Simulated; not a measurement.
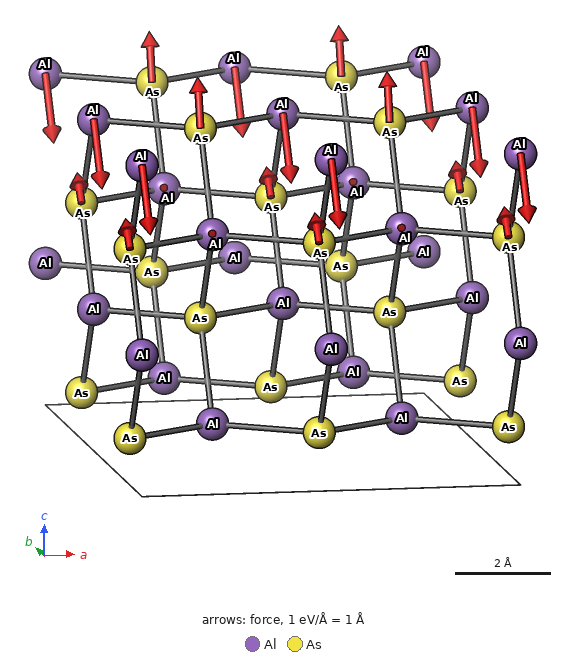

Starting geometry of a slab of composition AlAs (cut from the F-43m phase) with the computed forces as red arrows. A ball-and-stick model of the cell of the calculation, outlined in the plane, without the vacuum (origin shifted), seen slightly off an axis.

Case: clean slab, lower planes held. The slab is the (1 1 0) face of AlAs. 16 atoms are held fixed.

All numbers below come from an electronic-structure code, DFT PBE, scalar-relativistic, plane waves, PAW. Settings: plane-wave cutoff 420 eV; k-point mesh 2 × 2 × 1; occupations gaussian; smearing width 0.05 eV; no spin polarisation; dipole correction; atoms relaxed in a fixed cell; force threshold 0.03 eV/Å; at most 70 steps.

> What follows when this structure is relaxed?

It isn't relaxed: the largest force vector, on Al atoms, is 1.66 eV/Å. The final displacements follow the starting forces only in part (cosine between the two patterns 0.83). After 4 geometry steps the energy has fallen by 2.494 eV per cell of the calculation. Largest force component: 1.3 eV/Å at the start, 0.018 eV/Å at the end. The largest moves, 0.64 Å, are those of Al atoms. By element the largest moves are Al 0.64 Å, As 0.26 Å. The cell doesn't change. Some distances before and after: Al–As 2.480 → 2.551 Å, Al–As 2.480 → 2.424 Å, Al–As 2.480 → 2.503 Å, Al–As 2.480 → 2.473 Å. Bond angles that change, for instance: Al–As–Al 109.5° → 90.2°, Al–As–Al 109.5° → 93.7°, As–Al–As 109.5° → 123.5°. Cost: 2.5 min on 4 threads of Arm Neoverse V2, with other jobs on the host, peak memory 6.3 GiB.
